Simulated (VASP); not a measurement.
# A series of single points on Th

System: Th (1 atom in the cell).
Method: Kohn-Sham DFT of a periodic cell, PBE, VASP PAW PBE potentials, recommended, no spin polarisation (VASP 6.6.1).

The 6 runs differ only in the geometry, by an even scaling of the cell at fixed fractional positions. The structure derives from an entry of the Crystallography Open Database.

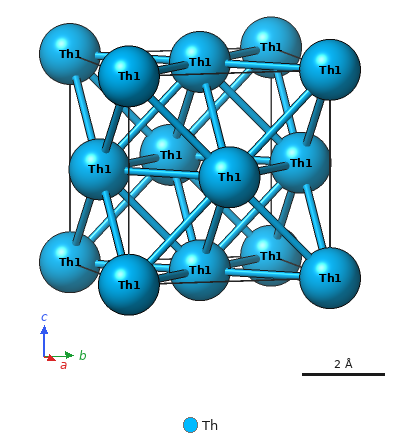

Figure 1. The structure of run 4 (ball-and-stick view of the cell 4 times as large as that of the calculation, set on its symmetry axes, seen slightly off an axis; atoms are numbered from 1 in the order of the input).

## INCAR of run 4
```
SYSTEM = Th
PREC     = Accurate       ! precision mode
ENCUT    = 520            ! plane-wave cutoff, eV
EDIFF    = 1E-7           ! SCF threshold, eV
ISMEAR   = -1             ! smearing method
SIGMA    = 0.05           ! smearing width, eV
LREAL    = .False.        ! projectors in reciprocal space
LASPH    = .True.         ! aspherical terms in the spheres
NELM     = 100            ! most SCF steps
ALGO     = Normal         ! electronic algorithm
ISIF     = 2              ! what is computed and relaxed
LWAVE    = .False.        ! write WAVECAR
LCHARG   = .False.        ! write CHGCAR
GGA      = PE             ! functional
NBANDS   = 12             ! bands
```

## KPOINTS of run 4
```
regular mesh
0
Gamma
  9 9 9
  0 0 0
```

## POSCAR of run 4
```
Th
1.0
    0.0000000000      2.5589859211      2.5589859211
    2.5589859211      0.0000000000      2.5589859211
    2.5589859211      2.5589859211      0.0000000000
Th
1
Direct
    0.0000000000      0.0000000000      0.0000000000
```

Command:
```bash
cat potpaw_PBE.64/Th/POTCAR > POTCAR
mpirun -np 1 vasp_std > vasp.out
```

Lattice vectors (Å) and fractional positions of run 4:
```
   0.000000    2.558986    2.558986
   2.558986    0.000000    2.558986
   2.558986    2.558986    0.000000
Th  0.000000  0.000000  0.000000
```

Run 5 has the same physical settings and fractional positions; its lattice vectors (Å) are:
```
   0.000000    2.575603    2.575603
   2.575603    0.000000    2.575603
   2.575603    2.575603    0.000000
```

## Results, with one run withheld

| run | volume per atom (Å³) | free energy per atom, from the lowest run given (meV) | pressure (GPa) |
| --- | --- | --- | --- |
| 1 | 31.543 | 4.63 | 1.75 |
| 2 | 32.200 | 0.00 | 0.50 |
| 3 | 32.857 | 0.32 | −0.66 |
| 4 | 33.515 | 5.17 | −1.71 |
| 5 | 34.172 | ? | ? |
| 6 | 34.829 | 26.88 | −3.53 |

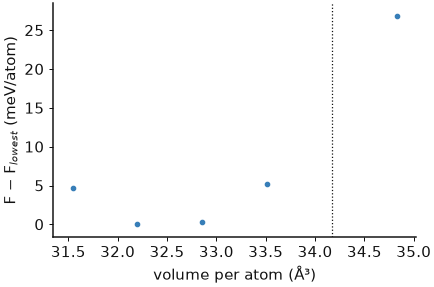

Figure 2. Free energy per atom of the runs given; the dotted line marks run 5.

Estimate the energy of run 5 from the others.

A cubic polynomial in V^(−2/3) (the Birch–Murnaghan form), fitted to the 5 runs given, misses them by under 0.01 meV per atom. With x = V^(−2/3) − 0.09728 Å⁻², it reads F = 0.78188 − 2583.2 x + 1.3652e+06 x² − 3.3731e+06 x³ (meV per atom). At run 5 it gives 14.14 meV per atom, and the run itself gives 14.15. The slope of the fit gives a pressure −dF/dV of −2.66 GPa there, and the run prints −2.67 GPa. The fit has its minimum at 32.482 Å³ per atom, where V d²F/dV² gives 57.3 GPa: the bulk modulus at this level, since symmetry fixes the shape and the positions.

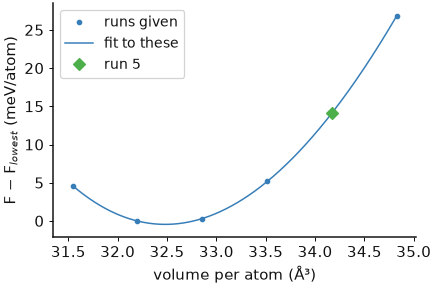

Figure 3. The fit and the withheld run.

## OSZICAR and lines of OUTCAR (run 5)
```
N       E                     dE             d eps       ncg     rms          rms(c)
DAV:   1     0.103410331207E+03    0.10341E+03   -0.54307E+03   840   0.963E+02
DAV:   2    -0.692785920357E+00   -0.10410E+03   -0.10090E+03  1008   0.210E+02
DAV:   3    -0.814336140811E+01   -0.74506E+01   -0.72425E+01  1264   0.657E+01
DAV:   4    -0.840912408859E+01   -0.26576E+00   -0.26414E+00  1244   0.120E+01
DAV:   5    -0.841970734929E+01   -0.10583E-01   -0.10581E-01  1252   0.177E+00    0.212E+01
DAV:   6    -0.759958656670E+01    0.82012E+00   -0.13369E+00  1192   0.711E+00    0.142E+01
DAV:   7    -0.745739541762E+01    0.14219E+00   -0.13109E+00  1444   0.714E+00    0.392E+00
DAV:   8    -0.744721996906E+01    0.10175E-01   -0.31478E-01  1300   0.393E+00    0.716E-01
DAV:   9    -0.743338681786E+01    0.13833E-01   -0.67360E-02  1296   0.178E+00    0.965E-02
DAV:  10    -0.743338380516E+01    0.30127E-05   -0.12200E-03  1288   0.283E-01    0.443E-02
DAV:  11    -0.743338985241E+01   -0.60472E-05   -0.29639E-05  1236   0.455E-02    0.176E-02
DAV:  12    -0.743338925545E+01    0.59695E-06   -0.14850E-06  1392   0.723E-03    0.112E-03
DAV:  13    -0.743338923135E+01    0.24098E-07   -0.46344E-08   948   0.150E-03
   1 F= -.74333892E+01 E0= -.74275317E+01  d E =-.117151E-01
[... from OUTCAR:]
  free energy    TOTEN  =        -7.43338923 eV
  energy without entropy =       -7.42167410  energy(sigma->0) =       -7.42753167
 E-fermi :   7.1300     XC(G=0): -10.6166     alpha+bet :-14.1581
  free  energy   TOTEN  =        -7.4333892314 eV
  energy  without entropy=       -7.4216741024  energy(sigma->0) =       -7.42753167
```

Notes: Spin–orbit coupling is left out, which matters for Th.

Wall-clock times: PBE single point, 12 s; PBE equation of state (5 runs), 12 to 14 s each. They ran on one MPI rank of AMD EPYC 9R45 (Zen 5). Each time covers all that its run computed. The hosts were shared with other jobs, which can slow a run.
